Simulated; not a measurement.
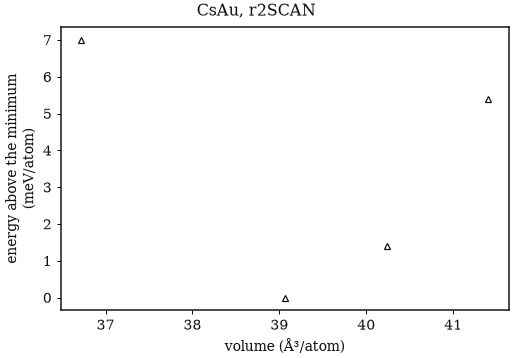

The figure shows the energy above the minimum against volume for CsAu, space group Pm-3m (No. 221).

Cell as given: a = 4.275 Å, b = 4.275 Å, c = 4.275 Å, α = 90.00°, β = 90.00°, γ = 90.00°; 2 atoms.

Computed with an electronic-structure code: third-order Birch-Murnaghan fit to density functional energies at scaled volumes of the given relaxed cell, shape and atoms relaxed at each volume; energies count from the fitted minimum; plane waves with PAW datasets, Γ-centred k mesh. Level: r2SCAN, no spin polarisation.

- wave cutoff: 500 eV
- k mesh: 6×6×6
- occupations: Gaussian
- smearing width: 0.02 eV

The point at volume 37.889 Å³/atom is left out of the plot. What does the calculation give there?

| volume (Å³/atom) | energy above the minimum (meV/atom) |
| --- | --- |
| 37.889 | 1.7 |

Timing: 5 of the runs behind this (inputs of 2 atoms) took 10 to 40 s of wall time each (median 11 s), on one thread of Intel Xeon at 2.5 GHz (Skylake/Cascade Lake). The hosts were shared, and the program was a development build.
